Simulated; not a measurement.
System: TiCo₂, space group Fd-3m (No. 227).

Input of the run:
```
crystal:
  lattice:
    - [0.0, 3.2256218286, 3.2256218286]
    - [3.2256218286, 0.0, 3.2256218286]
    - [3.2256218286, 3.2256218286, 0.0]
  atoms:
    - { symbol: Ti, position: [0.5, 0.5, 0.5] }
    - { symbol: Ti, position: [0.75, 0.75, 0.75] }
    - { symbol: Co, position: [0.125, 0.125, 0.125] }
    - { symbol: Co, position: [0.625, 0.125, 0.125] }
    - { symbol: Co, position: [0.125, 0.125, 0.625] }
    - { symbol: Co, position: [0.125, 0.625, 0.125] }
basis:
  ecutwfc: 420
kpoints:
  mp_grid: { grid: [10, 10, 10] }
hamiltonian:
  xc: lda
scf:
  occupations: { method: fermi_dirac, width: 0.15 }
output:
  eigenvalues: true
phonons:
  method: dfpt
  eigenvectors: true
```

Launched with:
```bash
dft run input.yaml --threads 2 --pin off --max-ram 6144MiB --backend cpu --events-out ev --progress --plain --runs-dir out
```

Calculation: harmonic phonon frequencies at the zone centre with atoms at rest in the given cell, without the long-range term of polar modes, the three translations left out, imaginary frequencies are negative; plane waves with PAW datasets, Γ-centred k mesh. Level: LDA, no spin polarisation.

```tsv
setting	value
wave cutoff	420 eV
k mesh	10×10×10
occupations	Fermi–Dirac
smearing width	0.15 eV
volume relative to the relaxed cell	0.98
phonon method	linear response
```

Describe the result: the zone-centre optical phonon frequencies (the three acoustic modes are left out).

Three modes are imaginary, the softest at 26.5i cm⁻¹, so the structure is dynamically unstable. The highest mode lies at 424.3 cm⁻¹. The optical modes lie at 26.5i (×3), 172.5 (×3), 220.3 (×2), 250.9 (×3), 325.7 (×3), 424.3 cm⁻¹.

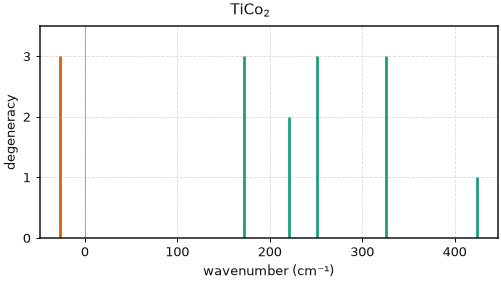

Imaginary frequencies are drawn as negative.

Note: metal sensitive to the k mesh; no spin polarisation, a magnetic state may lie lower.

Run time: the LDA phonon run behind this took 6.3 min of wall time on 2 threads of Intel Xeon at 2.5 GHz (Skylake/Cascade Lake), with a peak memory of 3.6 GiB. The host was shared, so the time is rough. The program was a development build.
